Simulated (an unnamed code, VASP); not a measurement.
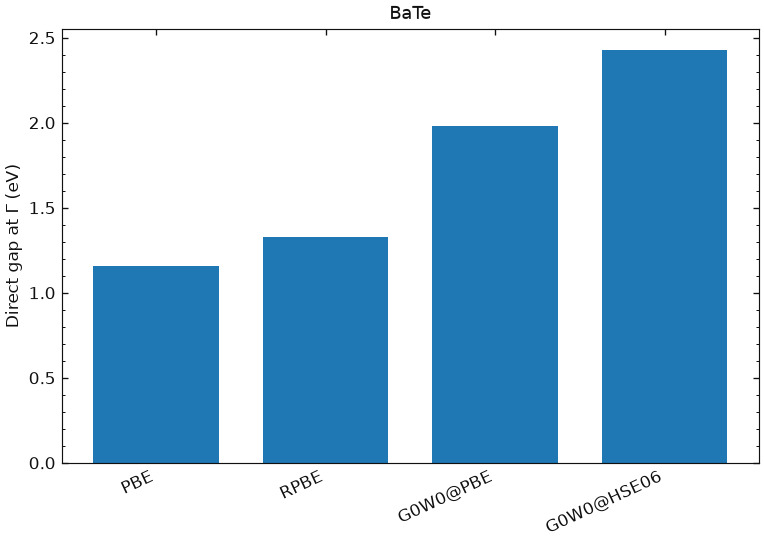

Direct gap at Γ, by several methods on one cell of CsCl-type BaTe, space group Pm-3m, 2 atoms in the cell; cubic a = 4.262 Å. All runs are without spin-orbit coupling and carry no moments. In some of the methods the smallest gap is indirect or lies off these points.

Q: How do the methods rank at Γ?

A: From low to high: PBE 1.16, RPBE 1.33, G0W0@PBE 1.98, G0W0@HSE06 2.43 eV.

| method | program | Γ (eV) |
| --- | --- | --- |
| PBE | VASP | 1.16 |
| RPBE | unnamed-code LAPW | 1.33 |
| G0W0@PBE | VASP | 1.98 |
| G0W0@HSE06 | VASP | 2.43 |

Settings. PBE: VASP PAW PBE potentials, release 64 (Ba_sv, Te), 6×6×6 k mesh, 520 eV cutoff, Fermi-Dirac smearing of 0.05 eV (VASP 6.6.1). RPBE: all-electron LAPW, 6×6×6 k mesh, Gaussian smearing of 0.05 eV (unnamed code). G0W0@PBE: PBE, VASP PAW PBE potentials, release 64 (Ba_sv_GW, Te_GW), 3×3×3 k mesh, 500 eV cutoff, Gaussian smearing of 0.01 eV (VASP 6.6.1), G0W0 with cutoff of the response function 100 eV, frequency points 48, empty bands 260 and GW iterations 1. G0W0@HSE06: HSE06, VASP PAW PBE potentials, release 64 (Ba_sv_GW, Te_GW), 4×4×4 k mesh, 500 eV cutoff, Gaussian smearing of 0.01 eV (VASP 6.6.1), G0W0 with cutoff of the response function 150 eV, frequency points 48, empty bands 323 and GW iterations 1.

These are four of the 6 methods that were run on this cell. The runs come from different programs and meshes, which adds differences of its own. Spin-orbit coupling is left out, which matters for Ba and Te. The usual form of BaTe is rocksalt. LDA, GGA and most meta-GGA functionals understate gaps. G0W0@PBE and G0W0@HSE06: bands, screening cutoff and mesh are small and nothing is extrapolated, so the quasiparticle values aren't converged. G0W0@PBE: the k mesh is coarse, so the values aren't converged. G0W0@HSE06: the PAW data sets were made with another functional. Over all k points computed the smallest gap is 0.78 eV in PBE, 0.98 eV in RPBE and 2.03 eV in G0W0@HSE06, from the valence top at M to the conduction bottom at Γ. The GW runs differ in bands or cutoffs. The GW values are at finite bands, cutoffs and mesh, short of the basis limit.

Wall times: RPBE single point in the unnamed code, 5.7 s on one thread. Between them, the runs used one thread of various Arm Neoverse and Intel Xeon processors. Each time covers all that its run computed. The hosts were shared with other jobs. The unnamed code was a development build.
